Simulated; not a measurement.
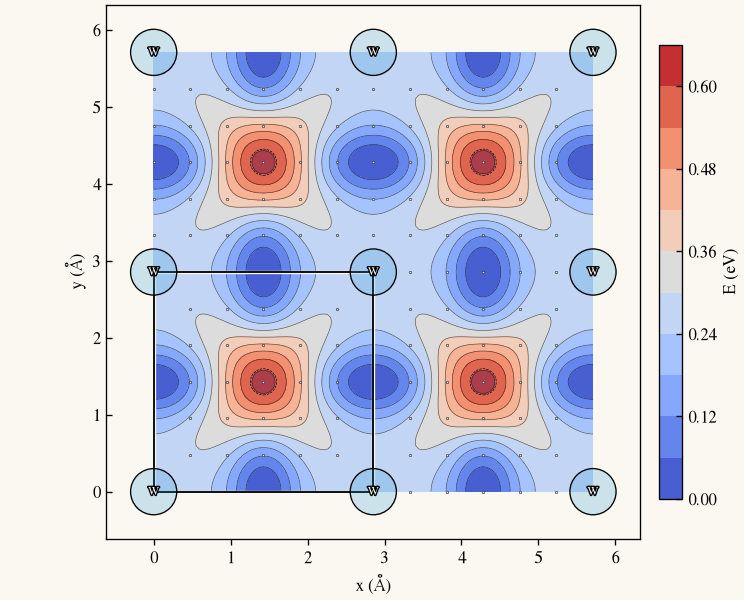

F on a W(100) slab cut from the Fm-3m phase, its upper half relaxed before the scan (12 atoms of substrate and one adsorbate in a 2 × 2 cell). F is moved over the surface cell; relaxed at each place: the height of the adsorbate's atoms; substrate rigid; the origin of the map has the adsorbate above W9. Places are given modulo a cell vector. The map is drawn in real space over the plane of the surface. The scan uses a 6 × 6 grid; 10 points were computed and 26 follow by symmetry. Places are given in fractions of the 1 × 1 surface cell. Energies: eV, counted from the lowest grid point. The runs have no spin polarisation; a magnetic state may lie lower. This map comes from an electronic-structure code, DFT PBE, scalar-relativistic, plane waves, PAW. Settings: cutoff 420 eV, k-mesh 5×5×1, gaussian smearing 0.1 eV, no spin polarisation.

In the figure: filled contours, dots at the grid points, labelled circles for the atoms of the top layer and small ones for the second layer, the outline of one cell of the 2 × 2 shown. Between grid points the surface is interpolated.

The lowest grid point is at a bridge site between two W atoms, (0/6, 3/6) of the cell vectors; the map holds 2 wells of about this depth. The highest grid point, a fourfold hollow over a second-layer W atom, (3/6, 3/6) of the cell vectors, lies 0.623 eV above the lowest. On the interpolated surface the easiest way out of the lowest well to a well of about the same depth near a bridge site between two W atoms, (3/6, 0/6) of the cell vectors passes a barrier of about 0.27 eV. At the lowest point the adsorbate has 2 W at 2.13 Å as nearest neighbours, at the highest 4 W at 2.47 Å. Its relaxed height above the top atom is 1.58 Å at the lowest and 1.42 Å at the highest point.

F is replaced by N; all else is set up alike. 

Question: How does the landscape change?

Answer: The minimum (interpolated where it lies between grid points) moves from a bridge site between two W atoms, (0/6, 3/6) of the cell vectors to a fourfold hollow over a second-layer W atom, (3/6, 3/6) of the cell vectors. The highest place moves from a fourfold hollow over a second-layer W atom, (3/6, 3/6) of the cell vectors to the top site over a surface W atom, (0/6, 0/6) of the cell vectors. The span from the lowest to the highest grid point grows from 0.623 to 2.891 eV. The easiest pass out of the lowest well goes from about 0.27 to about 1.5 eV on the interpolated surfaces. In the new map: at the lowest point the adsorbate has 4 W at 2.06 Å as nearest neighbours, at the highest 1 W at 1.75 Å. Its relaxed height above the top atom is 0.42 Å at the lowest and 1.75 Å at the highest point.

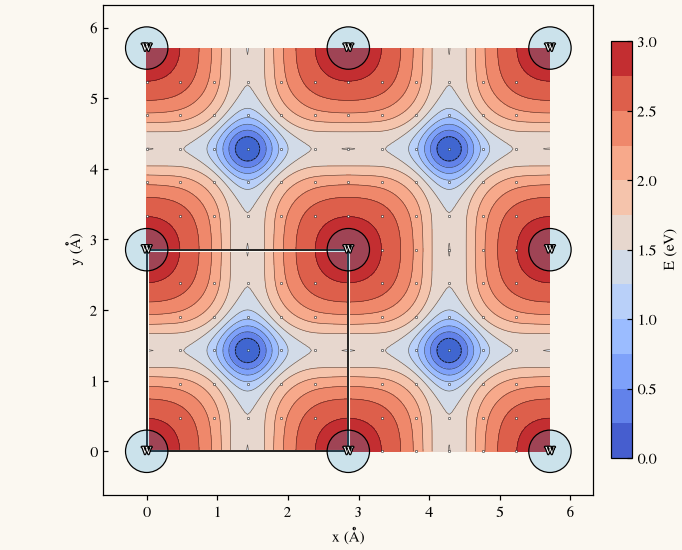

The map after the change, on a colour scale of its own. Drawn: filled contours, dots at the grid points, labelled circles for the atoms of the top layer and small ones for the second layer, the outline of one cell of the 2 × 2 shown. Between grid points the surface is interpolated.

PAW datasets: the set soft_1.

Cost: of two timed runs behind this (inputs of 13 atoms), the shorter took 9.7 min of wall time and the longer 14 min, on 4 threads of Arm Neoverse V2 or Intel Xeon at 2.5 GHz (Skylake/Cascade Lake). Launch command: `dft run input.yaml --threads 4 --pin off --max-ram 12288MiB --backend cpu --events-out ev --progress --plain --runs-dir out`. The hosts were shared, so the times are rough. The program was a development build.
